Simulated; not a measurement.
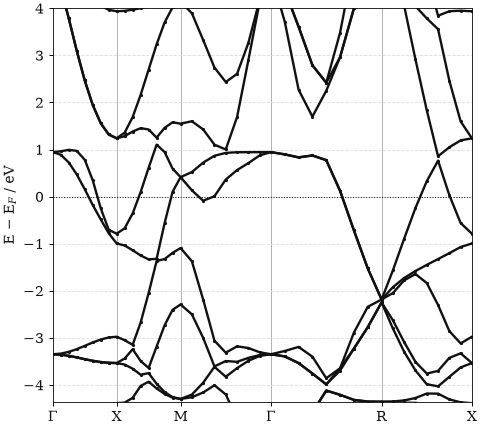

Band structure. Energies are counted from the Fermi level.

Calculation on CsCl-type HfPd, space group Pm-3m (No. 221), 2 atoms in the cell; cubic a = 3.306 Å.

Computed with an electronic-structure code: r2SCAN, all-electron LAPW, no spin polarisation, no spin-orbit coupling, 8×8×8 k mesh, Fermi-Dirac smearing of 0.05 eV.

Metal, semiconductor or insulator?

Answer. A metal: bands cross the Fermi level along this path.

Which levels at Γ lie nearest to the Fermi level?

Answer. At Γ the nearest levels lie 3.35 eV below and 0.95 eV above the Fermi level.

Spin-orbit coupling is left out, which matters for Hf. The cell comes from a database of computed structures, and whether it is the stable form of this composition wasn't checked. Bands are joined in order of energy, so crossings between the computed points show as kinks or gaps.

The r2SCAN band structure behind this (2 atoms in its input) needed 27 s on one thread of Arm Neoverse V2, with a peak memory of 0.44 GiB. The host was shared with other jobs. The program was a development build.
